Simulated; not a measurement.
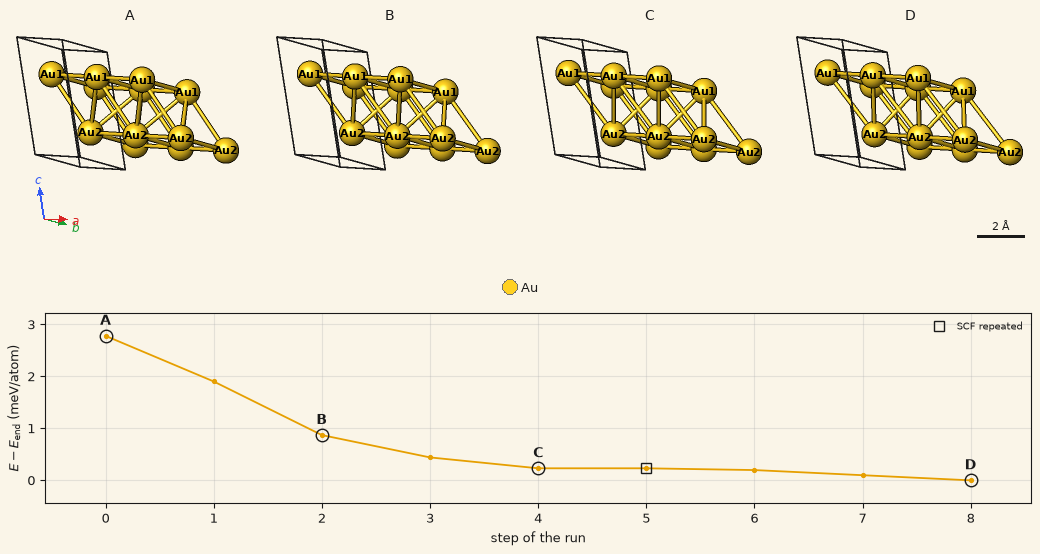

Frames of a relaxation of solid Au (set up in P-1), marked on the history of the run. Style: ball-and-stick. Shown: the cell of the calculation, repeated 3 × 2 × 1 with one cell outlined, from a free direction.

Case: the database's cell, atoms relaxed.

Computed with an electronic-structure code, DFT r2SCAN, scalar-relativistic, plane waves, PAW. (plane-wave cutoff 500 eV; k-point mesh 16 × 16 × 8; occupations gaussian; smearing width 0.1 eV; no spin polarisation; atoms relaxed in a fixed cell; force threshold 0.01 eV/Å; at most 40 steps)

**Describe the path.**

The run was cut off at its time limit before the relaxation converged, so the last structure is only a point on the way. The energy falls by 2.8 meV per atom in 7 accepted moves (8 points after the start). Largest force component: 0.034 eV/Å at the start, 0.028 eV/Å at the end. 1 step only repeated the SCF at the same geometry. The forces were under the threshold at step 4 (counted from 0), but the run went on from there. The largest moves, 0.21 Å, are those of Au1 and Au2. Au1 goes roughly along [−3 −1 1]. The cell doesn't change. Some distances before and after: Au1–Au2 3.052 → 3.390 Å, Au1–Au2 (another image) 3.001 → 3.211 Å, Au1–Au2 (another image) 2.917 → 2.779 Å, Au1–Au2 (another image) 2.982 → 2.996 Å. The space group stays P-1 (No. 2). Cost: 6.4 min on 1 thread of Intel(R) Xeon(R) 6975P-C (Granite Rapids), with other jobs on the host, peak memory 1.2 GiB. From step 0 to 2: Au atoms move most (0.08 Å), energy −1.9 meV per atom. From step 2 to 4: Au atoms move most (0.07 Å), energy −0.6 meV per atom. From step 4 to 8: Au atoms move most (0.07 Å), energy −0.2 meV per atom.
